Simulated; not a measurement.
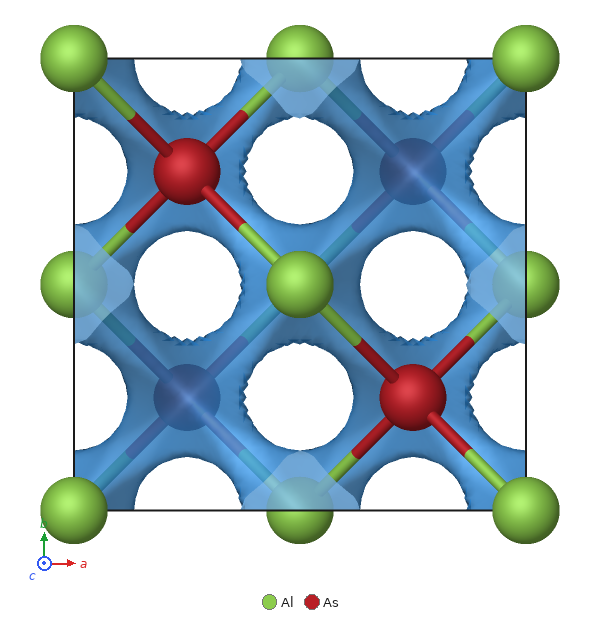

The blue surface encloses the points that the centre of a probe sphere of radius 0.85 Å can occupy in AlAs in space group F-43m, computed on a grid of about 0.16 Å (1×1×1 cells shown, view along the c axis; pale faces close the region where the box cuts it).

The atoms' radii are covalent radii (Cordero): Al 1.21 Å, As 1.19 Å.

The cell is taken from the end point of a relaxation with DFT PBE, scalar-relativistic, plane waves, PAW.

```xyz
8
Lattice="5.7279 0.0000 0.0000 0.0000 5.7279 0.0000 0.0000 0.0000 5.7279" Properties=species:S:1:pos:R:3 pbc="T T T"
Al    0.0000    0.0000    0.0000
As    1.4320    1.4320    1.4320
Al    0.0000    2.8640    2.8640
As    1.4320    4.2959    4.2959
Al    2.8640    0.0000    2.8640
As    4.2959    1.4320    4.2959
Al    2.8640    2.8640    0.0000
As    4.2959    4.2959    1.4320
```

Q: Do these regions connect?

A: Where they connect, they form a three-dimensional network.

Q: What share of the cell can the probe's centre reach?

A: About 8.9 % of the volume (17 Å³ of 187.9 Å³).

Q: Give the largest included and the largest free sphere.

A: The largest sphere that fits anywhere has a diameter of 2.58 Å; the largest that can travel through the crystal, about 2.3 Å.

Q: How does the connectivity change as the probe shrinks?

A: Below a radius of about 1.13 Å the space forms a three-dimensional network. These are grid estimates, good to about 0.05 Å.

Time and hardware: the PBE cell relaxation behind this (2 atoms in its input) took 13 s on one thread of Arm Neoverse N1, with a peak memory of 0.31 GiB. Command: `dft run input.yaml --threads 1 --pin off --max-ram 2048MiB --backend cpu --events-out ev --progress --plain --runs-dir out`. The host was shared with other jobs. The program was a development build.
